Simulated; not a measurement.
**C: single-point calculation (part 2 of 2)**

C (slab, 7 atoms in the cell); DFT, PBE, dispersion d3bj, plane waves, PAW, spin-polarised; cutoff 420 eV, 12×12×1 k-mesh, Gaussian smearing of 0.05 eV, collinear spins. The structure derives from an entry of the Crystallography Open Database.

Geometry of the input (Å; fractional positions):
```
2.4650  0.0000  0.0000
-1.2325  2.1348  0.0000
0.0000  0.0000  25.6987
C  0.6667  0.3333  0.3308
C  0.3333  0.6667  0.3308
C  0.2872  0.5745  0.4624
C  -0.0460  -0.0920  0.4624
C  -0.2921  -0.5842  0.5852
C  0.3746  -0.2508  0.5934
C  0.3755  -0.2490  0.6561
```

## What the program printed, continued
```
SCF iter   1: F=—  HF=-1754.178778 eV  |F-HF|=—  |Δ(HF+E_count)|=         —  Δρ=4.98e-2 (↑4.98e-2 ↓4.52e-2)  dr2=1.02e1  dr2_m=6.57e-1  M=0.545 μB ∫|m|=0.640 μB  β_m=0.30  ethr=3.10e-3  p=0.000 e·Å  D=5.25e-8 V/Å  ΔV_dip=-0.00 eV  dr2_dipole=3.77e-1  V_vac-E_F(+/−)=7.20/7.20 eV  ⟨swp⟩=9.3  Hψ=12420  notcnv=0  defer=3
efield: sawtooth ramp at fractional position 0.9734 (placed from the atoms, in the widest stretch of the axis that holds none; the zero of the levels goes with the place), width 0.0400; the density the first Hamiltonian is built on has a dipole p = 0.000 e·Å; the dipole correction subtracts the counter field D = 5.25e-8 V/Å, which shifts the + side's vacuum level by -0.00 eV against the − side's; the planar-averaged density in the ramp window peaks in size at 9.6e-8 e/Å³
preconditioner: auto → none  [insulator: Δε(μ)=0.081 eV  Ē_g=15.508 eV  σ=0.050 eV  W_gap=0.71  n_scr=16 (ndim 8)  ℏωp=16.9 eV  f_vac=0.531  D(μ)=0.78/eV (n_scr^D=8)  ε∞_Penn≈2.2]
SCF iter   2: F=—  HF=-1757.039873 eV  |F-HF|=—  |Δ(HF+E_count)|=    2.86e0  Δρ=5.72e-2 (↑4.56e-2 ↓5.72e-2)  dr2=1.91e2  dr2_m=1.41e-1  M=0.858 μB ∫|m|=0.961 μB  β_m=0.30  ethr=3.10e-3  p=0.225 e·Å  D=3.01e-1 V/Å  ΔV_dip=-7.75 eV  dr2_dipole=9.59e1  V_vac-E_F(+/−)=2.49/10.23 eV  ⟨swp⟩=5.1  Hψ=5272  notcnv=0  defer=228  κ⁻¹=1.0e0(r=1)
preconditioner: auto → LDOS  [metal: Δε(μ)=0.045 eV  Ē_g=13.947 eV  σ=0.050 eV  W_gap=0.45  n_scr=16 (ndim 8)  ℏωp=16.9 eV  f_vac=0.537  D(μ)=1.31/eV (n_scr^D=10)]
spin=Collinear: LDOS preconditioning applied to the charge; magnetization (m = ρ↑ − ρ↓) channel mixes plain (no charge-response kernel on spin).
SCF iter   3: F=—  HF=-1752.651634 eV  |F-HF|=—  |Δ(HF+E_count)|=    4.39e0  Δρ=2.95e-2 (↑2.95e-2 ↓2.81e-2)  dr2=3.10e0  dr2_m=2.56e-1  M=0.346 μB ∫|m|=0.404 μB  β_m=0.30  ethr=3.10e-3  p=-0.026 e·Å  D=-3.52e-2 V/Å  ΔV_dip=0.91 eV  dr2_dipole=6.02e-2  V_vac-E_F(+/−)=6.81/5.90 eV  ⟨swp⟩=3.5  Hψ=4235  notcnv=0  defer=277  κ⁻¹=1.4e-3(r=2)
SCF iter   4: F=—  HF=-1751.823170 eV  |F-HF|=—  |Δ(HF+E_count)|=   8.28e-1  Δρ=1.45e-2 (↑1.17e-2 ↓1.45e-2)  dr2=5.61e-1  dr2_m=1.43e-1  M=0.317 μB ∫|m|=0.361 μB  β_m=0.30  ethr=3.10e-3  p=-0.016 e·Å  D=-2.12e-2 V/Å  ΔV_dip=0.55 eV  dr2_dipole=1.74e-1  V_vac-E_F(+/−)=6.27/5.72 eV  ⟨swp⟩=3.1  Hψ=4352  notcnv=0  defer=282  κ⁻¹=3.8e-4(r=3)
SCF iter   5: F=—  HF=-1751.858344 eV  |F-HF|=—  |Δ(HF+E_count)|=   3.52e-2  Δρ=1.02e-2 (↑8.45e-3 ↓1.02e-2)  dr2=2.48e-1  dr2_m=9.24e-2  M=0.258 μB ∫|m|=0.297 μB  β_m=0.30  ethr=2.00e-3  p=-0.026 e·Å  D=-3.54e-2 V/Å  ΔV_dip=0.91 eV  dr2_dipole=9.88e-2  V_vac-E_F(+/−)=6.19/5.28 eV  ⟨swp⟩=2.4  Hψ=3145  notcnv=0  defer=285  κ⁻¹=1.6e-5(r=4)
SCF iter   6: F=—  HF=-1751.880635 eV  |F-HF|=—  |Δ(HF+E_count)|=   2.23e-2  Δρ=7.73e-3 (↑7.73e-3 ↓7.35e-3)  dr2=6.70e-2  dr2_m=6.39e-2  M=0.200 μB ∫|m|=0.238 μB  β_m=0.30  ethr=8.86e-4  p=-0.051 e·Å  D=-6.85e-2 V/Å  ΔV_dip=1.76 eV  dr2_dipole=9.68e-3  V_vac-E_F(+/−)=6.15/4.39 eV  ⟨swp⟩=2.5  Hψ=2275  notcnv=0  defer=295  κ⁻¹=2.5e-6(r=5)
SCF iter   7: F=—  HF=-1751.933196 eV  |F-HF|=—  |Δ(HF+E_count)|=   5.26e-2  Δρ=6.57e-3 (↑6.57e-3 ↓5.45e-3)  dr2=1.40e-1  dr2_m=4.26e-2  M=0.151 μB ∫|m|=0.203 μB  β_m=0.30  ethr=2.39e-4  p=-0.080 e·Å  D=-1.07e-1 V/Å  ΔV_dip=2.76 eV  dr2_dipole=7.40e-2  V_vac-E_F(+/−)=6.09/3.33 eV  ⟨swp⟩=3.6  Hψ=3506  notcnv=0  defer=289  κ⁻¹=1.2e-6(r=6)
SCF iter   8: F=—  HF=-1751.932650 eV  |F-HF|=—  |Δ(HF+E_count)|=   5.46e-4  Δρ=5.35e-3 (↑5.35e-3 ↓4.57e-3)  dr2=5.77e-2  dr2_m=2.95e-2  M=0.112 μB ∫|m|=0.170 μB  β_m=0.42  ethr=2.39e-4  p=-0.062 e·Å  D=-8.28e-2 V/Å  ΔV_dip=2.13 eV  dr2_dipole=3.05e-2  V_vac-E_F(+/−)=6.02/3.90 eV  ⟨swp⟩=2.8  Hψ=2343  notcnv=0  defer=294
Mixer restart at iter 8: flushing history
spin-set hold released at iteration 8 (site moments contracting): the magnetisation degrees of freedom join the quasi-Newton model from the next iteration; the mixer history was flushed
SCF iter   9: F=—  HF=-1751.949343 eV  |F-HF|=—  |Δ(HF+E_count)|=   1.67e-2  Δρ=4.22e-3 (↑4.22e-3 ↓3.77e-3)  dr2=3.58e-2  dr2_m=1.92e-2  M=0.055 μB ∫|m|=0.115 μB  β_m=0.60  ethr=2.06e-4  p=-0.059 e·Å  D=-7.90e-2 V/Å  ΔV_dip=2.03 eV  dr2_dipole=1.79e-2  V_vac-E_F(+/−)=5.98/3.95 eV  ⟨swp⟩=1.5  Hψ=2607  notcnv=0  defer=294
density mixer auto → msr1: a metal under ldos (density of states about μ 0.50 of a free-electron gas's, 16 screened modes)
SCF iter  10: F=—  HF=-1751.969490 eV  |F-HF|=—  |Δ(HF+E_count)|=   2.01e-2  Δρ=1.16e-3 (↑9.27e-4 ↓1.16e-3)  dr2=8.65e-3  dr2_m=9.04e-4  M=-0.028 μB ∫|m|=0.032 μB  β_m=0.55  ethr=1.28e-4  p=-0.051 e·Å  D=-6.86e-2 V/Å  ΔV_dip=1.76 eV  dr2_dipole=3.76e-3  V_vac-E_F(+/−)=5.87/4.10 eV  ⟨swp⟩=2.3  Hψ=2860  notcnv=0  defer=295
SCF iter  11: F=—  HF=-1751.968109 eV  |F-HF|=—  |Δ(HF+E_count)|=   1.38e-3  Δρ=1.18e-3 (↑9.35e-4 ↓1.18e-3)  dr2=2.88e-3  dr2_m=1.33e-3  M=-0.032 μB ∫|m|=0.037 μB  β_m=0.77  ethr=3.09e-5  p=-0.048 e·Å  D=-6.41e-2 V/Å  ΔV_dip=1.65 eV  dr2_dipole=1.01e-3  V_vac-E_F(+/−)=5.86/4.22 eV  ⟨swp⟩=2.4  Hψ=2709  notcnv=0  defer=285
SCF iter  12: F=—  HF=-1751.969638 eV  |F-HF|=—  |Δ(HF+E_count)|=   1.53e-3  Δρ=5.77e-4 (↑5.54e-4 ↓5.77e-4)  dr2=1.75e-3  dr2_m=1.04e-4  M=-0.022 μB ∫|m|=0.025 μB  β_m=0.64  ethr=1.03e-5  p=-0.046 e·Å  D=-6.19e-2 V/Å  ΔV_dip=1.59 eV  dr2_dipole=1.76e-5  V_vac-E_F(+/−)=5.84/4.25 eV  ⟨swp⟩=2.2  Hψ=2904  notcnv=0  defer=282
SCF iter  13: F=—  HF=-1751.969373 eV  |F-HF|=—  |Δ(HF+E_count)|=   2.64e-4  Δρ=2.60e-4 (↑2.27e-4 ↓2.60e-4)  dr2=3.21e-4  dr2_m=5.75e-5  M=-0.019 μB ∫|m|=0.021 μB  β_m=0.76  ethr=6.25e-6  p=-0.047 e·Å  D=-6.25e-2 V/Å  ΔV_dip=1.61 eV  dr2_dipole=2.59e-5  V_vac-E_F(+/−)=5.84/4.23 eV  ⟨swp⟩=2.0  Hψ=2529  notcnv=0  defer=282
SCF iter  14: F=—  HF=-1751.969421 eV  |F-HF|=—  |Δ(HF+E_count)|=   4.79e-5  Δρ=1.65e-4 (↑1.29e-4 ↓1.65e-4)  dr2=2.48e-4  dr2_m=2.17e-5  M=-0.014 μB ∫|m|=0.016 μB  β_m=0.80  ethr=1.15e-6  p=-0.047 e·Å  D=-6.27e-2 V/Å  ΔV_dip=1.61 eV  dr2_dipole=1.23e-4  V_vac-E_F(+/−)=5.84/4.23 eV  ⟨swp⟩=1.6  Hψ=1816  notcnv=0  defer=282
SCF iter  15: F=—  HF=-1751.969449 eV  |F-HF|=—  |Δ(HF+E_count)|=   2.73e-5  Δρ=1.27e-4 (↑1.27e-4 ↓8.20e-5)  dr2=3.34e-4  dr2_m=7.34e-6  M=-0.012 μB ∫|m|=0.013 μB  β_m=0.75  ethr=8.86e-7  p=-0.046 e·Å  D=-6.19e-2 V/Å  ΔV_dip=1.59 eV  dr2_dipole=1.55e-4  V_vac-E_F(+/−)=5.83/4.24 eV  ⟨swp⟩=1.2  Hψ=1708  notcnv=0  defer=282
SCF iter  16: F=—  HF=-1751.969448 eV  |F-HF|=—  |Δ(HF+E_count)|=   2.18e-7  Δρ=6.42e-5 (↑6.42e-5 ↓5.55e-5)  dr2=4.92e-6  dr2_m=4.04e-6  M=-0.009 μB ∫|m|=0.010 μB  β_m=0.87  ethr=8.86e-7  p=-0.047 e·Å  D=-6.22e-2 V/Å  ΔV_dip=1.60 eV  dr2_dipole=1.01e-6  V_vac-E_F(+/−)=5.84/4.24 eV  ⟨swp⟩=1.1  Hψ=1631  notcnv=0  defer=282
SCF iter  17: F=—  HF=-1751.969461 eV  |F-HF|=—  |Δ(HF+E_count)|=   1.28e-5  Δρ=5.40e-5 (↑5.40e-5 ↓2.98e-5)  dr2=7.77e-5  dr2_m=1.37e-6  M=-0.005 μB ∫|m|=0.006 μB  β_m=0.87  ethr=1.76e-8  p=-0.046 e·Å  D=-6.20e-2 V/Å  ΔV_dip=1.59 eV  dr2_dipole=3.73e-5  V_vac-E_F(+/−)=5.83/4.24 eV  ⟨swp⟩=2.1  Hψ=2986  notcnv=0  defer=282
SCF iter  18: F=—  HF=-1751.969465 eV  |F-HF|=—  |Δ(HF+E_count)|=   3.95e-6  Δρ=3.49e-5 (↑3.49e-5 ↓3.08e-5)  dr2=2.80e-5  dr2_m=1.31e-7  M=-0.001 μB ∫|m|=0.001 μB  β_m=0.66  ethr=1.76e-8  p=-0.046 e·Å  D=-6.21e-2 V/Å  ΔV_dip=1.60 eV  dr2_dipole=1.23e-5  V_vac-E_F(+/−)=5.84/4.24 eV  ⟨swp⟩=2.0  Hψ=2896  notcnv=0  defer=282
SCF iter  19: F=—  HF=-1751.969464 eV  |F-HF|=—  |Δ(HF+E_count)|=   7.56e-7  Δρ=1.04e-5 (↑8.04e-6 ↓1.04e-5)  dr2=1.10e-6  dr2_m=8.23e-8  M=0.001 μB ∫|m|=0.001 μB  β_m=0.73  ethr=1.76e-8  p=-0.047 e·Å  D=-6.22e-2 V/Å  ΔV_dip=1.60 eV  dr2_dipole=5.65e-7  V_vac-E_F(+/−)=5.84/4.24 eV  ⟨swp⟩=2.0  Hψ=2846  notcnv=0  defer=282
SCF iter  20: F=—  HF=-1751.969465 eV  |F-HF|=—  |Δ(HF+E_count)|=   2.09e-7  Δρ=2.77e-6 (↑2.77e-6 ↓1.90e-6)  dr2=1.31e-7  dr2_m=4.37e-9  M=0.000 μB ∫|m|=0.000 μB  β_m=0.70  ethr=3.94e-9  p=-0.047 e·Å  D=-6.23e-2 V/Å  ΔV_dip=1.60 eV  dr2_dipole=6.71e-8  V_vac-E_F(+/−)=5.84/4.24 eV  ⟨swp⟩=1.3  Hψ=1673  notcnv=0  defer=282
SCF iter  21: F=—  HF=-1751.969465 eV  |F-HF|=—  |Δ(HF+E_count)|=   2.08e-8  Δρ=1.31e-6 (↑1.24e-6 ↓1.31e-6)  dr2=3.71e-8  dr2_m=6.13e-10  M=-0.000 μB ∫|m|=0.000 μB  β_m=0.62  ethr=3.57e-10  p=-0.047 e·Å  D=-6.23e-2 V/Å  ΔV_dip=1.60 eV  dr2_dipole=1.64e-8  V_vac-E_F(+/−)=5.84/4.24 eV  ⟨swp⟩=16.4  Hψ=11520  notcnv=0
SCF iter  22: F=—  HF=-1751.969465 eV  |F-HF|=—  |Δ(HF+E_count)|=   2.33e-9  Δρ=4.20e-7 (↑3.74e-7 ↓4.20e-7)  dr2=3.71e-9  dr2_m=1.23e-10  M=-0.000 μB ∫|m|=0.000 μB  β_m=0.64  ethr=1.32e-10  p=-0.047 e·Å  D=-6.23e-2 V/Å  ΔV_dip=1.60 eV  dr2_dipole=1.80e-9  V_vac-E_F(+/−)=5.84/4.24 eV  ⟨swp⟩=4.5  Hψ=5660  notcnv=0
SCF iter  23: F=-1751.969465 eV  HF=-1751.969465 eV  |F-HF|=3.14e-10  |Δ(HF+E_count)|=  3.66e-10  Δρ=1.73e-7 (↑1.40e-7 ↓1.73e-7)  dr2=3.56e-10  dr2_m=1.67e-11  M=0.000 μB ∫|m|=0.000 μB  ethr=1.32e-11  p=-0.047 e·Å  D=-6.23e-2 V/Å  ΔV_dip=1.60 eV  dr2_dipole=1.63e-10  V_vac-E_F(+/−)=5.84/4.24 eV  ⟨swp⟩=3.5  Hψ=4696  notcnv=0
SCF 1 converged in 23 iterations: F = -1751.969465 eV  dr2 = 3.56e-10
  greatest PAW one-centre occupation: 0.762 electrons in one spin orbital (limit 2), on the C atom at site 6 (counted from 0), in its partial waves of l = 0
```

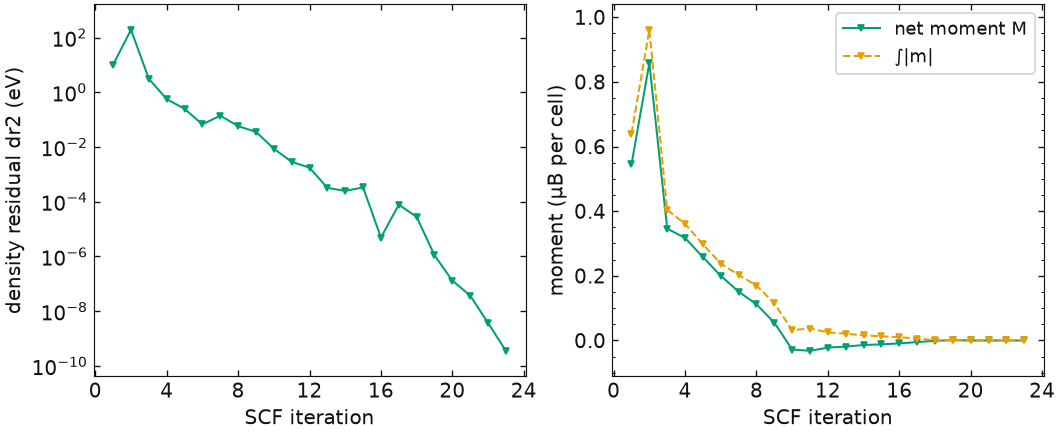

*Convergence of the self-consistent field: density residual dr2 and magnetic moment against the SCF iteration.*

The residual falls unevenly and jumps up by a factor of two or more 3 times on the way down. The net moment goes from 0.5 to 0.0 μB per cell, and ∫|m| falls to zero.

```
WARN: the starting moments were not kept: the SCF closed with an absolute magnetisation of 1.3e-5 μB, where they sum to 2 μB in size (1 site). That is at most 0.1 of that sum. Measured as dr2_m measures the in/out step, that magnetisation stands 2.9e-11 eV from none, at or under the dr2_threshold of 1.0e-7 eV: it is no larger than a step whose dr2_m would equal this threshold. The system may hold no moment; this SCF shows only that its start led to no more than that. To try another start: raise the starting moments (crystal.atoms[].spin, magnetization.per_species, magnetization.initial_magnetization, or on a non-collinear deck that types none of these the spinor_matrix: blocks that start its atoms; where the total moment is fixed, keep their sum and leave initial_magnetization as it is; typed ones take the place of any that the run laid by itself, positive ones on a crystal's lanthanoids without a Hubbard term where scf.initial_density.shell_occupations: [] is typed) or, if the notice of its spin-set hold's release reads "site moments contracting" or "site moments show no strong build", lengthen the hold (scf.mixing.spin_hold: { on: { confirm: 4 } }). Each may lead to a state that holds a moment. A second SCF, from the converged charge density, with the starting moments and any scf.initial_density.shell_occupations laid on it anew, would have followed, and was not run: the deck does not ask for one (magnetization.retry_lost_moments is false, the default). To let it run, set magnetization.retry_lost_moments: true and run the deck again, where that key's refused combinations let it; where memory then withholds it, that run's warning says so.
SCF converged after 23 iterations
Magnetization: 0.0000 μB (14.0000 up, 14.0000 down)
Absolute magnetization: 0.0000 μB (∫|ρ↑−ρ↓|, with the PAW one-centre terms)
Spin contamination: 0.0000 ħ² per cell (⟨S²⟩ above its minimum at these occupations)
Per-site moments (μB) at R_I (Å): [(1.832339034317508e-6, 0.5870691369367935), (-1.1565656346261491e-6, 0.5870691369367935), (-9.555247509797393e-7, 0.5868476708775127), (9.716083991785541e-7, 0.5868476708775127), (4.798264046556166e-7, 0.5934472293226447), (2.9209822084549106e-7, 0.5934472293226447), (2.7406531199715403e-7, 0.6648948014467958)]
Free energy (F): -1751.969465 eV
Harris-Foulkes:  -1751.969465 eV  (|F-HF|=3.14e-10)
Internal energy: -1751.967756 eV  (E = F + TS)
E sigma→0 (E₀):  -1751.968610 eV
Entropy (-TS):   -0.001709 eV (-0.244 meV/atom)
Fermi energy:    0.593941 eV
Dipole field:    D = -0.062273 V/Å  (p = -0.046541 e·Å, saw-weighted, corrected)
Work function:   Φ+ = 5.8356 eV   Φ− = 4.2353 eV
Levels:          The Fermi level and band energies are counted from a zero that moves with the ramp; work functions are not
--- Per-component energies (eV) ---
  E_band       = -241.892786
  E_kinetic    = 624.828089
  E_local      = -20630.525493  (includes V_loc(G=0)·N_el)
  E_nonlocal   = 192.802964
  E_hartree    = 10014.949826
  E_xc         = -334.227754
  E_vxc        = -413.698495  (∫ρ·V_xc dr)
  E_paw        = -693.337100  (= ΣΔE_a)
  E_vpaw       = -44.991216  (= ΣTr[D̂ρ^β])
  E_aug_tail   = 0.000045  (compensation charges beyond the density's cutoff)
  E_efield     = 0.001449  (sawtooth field / dipole correction)
  E_vefield    = -0.208884  (∫n·V_field dr)
  E_ewald      = 9074.515464
  E_disp       = -0.975246  (pairwise vdW)
  E_smearing   = -0.001709  (= −TS)
  E_closure    = -0.000000  (closes the sum)
  Σ components = -1751.969465   (vs F -1751.969465, Δ=0.00e0)
--- Forces (eV/Å), atoms counted from 1 ---
  atom   1  C      0.00000000    -0.03873510     0.02066072
  atom   2  C     -0.00000000     0.03435410    -0.01540379
  atom   3  C     -0.00000000     0.00107014    -0.00042408
  atom   4  C     -0.00000000     0.00094511    -0.00016806
  atom   5  C     -0.00000000     0.00141174    -0.00032816
  atom   6  C     -0.00000000     0.00006852    -0.00075902
  atom   7  C     -0.00000000     0.00088536    -0.00358685
  max |Σ_I F_I| component: 9.24e-6 eV/Å
--- Band table (eV; the first three rows and the last of 86) ---
  k-point 0 ↑: bands = ["-21.0899", "-19.1974", "-18.9451", "-13.0773", "-7.7431", "-6.8757", "-6.2964", "-3.6668", "-3.6565", "-2.6819", "-2.6667", "-2.4764", "-2.4751", "0.9053", "4.1429", "4.8601", "4.8698", "5.4606", "6.0493", "6.5722", "7.1293", "7.8382"]
  k-point 1 ↑: bands = ["-20.9211", "-19.0329", "-18.7815", "-12.9084", "-7.5458", "-6.6873", "-6.1218", "-4.3948", "-4.0013", "-3.3341", "-3.1273", "-3.0071", "-2.8156", "0.9906", "4.3522", "4.3812", "4.8130", "5.6837", "6.2696", "6.7735", "7.3486", "7.8178"]
  k-point 2 ↑: bands = ["-20.4167", "-18.5412", "-18.2923", "-12.4109", "-6.9601", "-6.1836", "-6.1126", "-5.5987", "-4.9749", "-4.8047", "-4.7672", "-3.8039", "-3.6103", "1.0308", "3.1813", "4.5499", "5.0261", "6.3477", "6.9001", "7.2267", "7.6968", "8.0054"]
  k-point 42 ↓: bands = ["-16.7176", "-14.9009", "-14.6701", "-11.8688", "-10.1795", "-9.9729", "-9.8343", "-8.7496", "-8.6090", "-8.4007", "-2.8571", "-2.6546", "-2.2295", "-1.8565", "0.2726", "2.0275", "3.0313", "3.4910", "8.1887", "9.9453", "10.6552", "11.3525"]
```

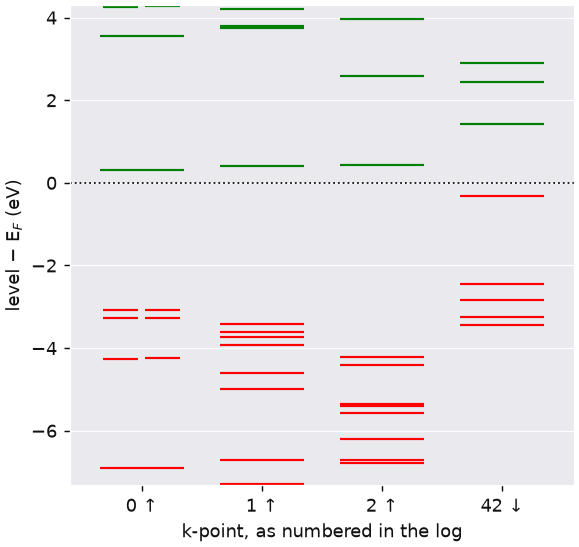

*Kohn–Sham levels near the Fermi level (dotted) at the few k-points that the log prints; levels within 0.02 eV of each other stand side by side.*

The system is metallic on the full mesh.

## Key numbers

- outcome: converged
- electrons treated: 28
- free energy: −1751.9695 eV
- Fermi energy: 0.594 eV
- gap on the k-point mesh: none (metallic)
- net moment of the cell: 0.00 μB
- integrated absolute moment: 0.00 μB
- largest force (length of the vector): 0.044 eV/Å
- wall time: 94 s
- peak memory: 0.49 GiB

## Remarks

Settings noted for this run: basis.xc_grid set to 3. Warnings of the run: starting moments were lost or changed.

Hardware: one thread of Arm Neoverse N1. The host was shared with other jobs. The program was a development build.
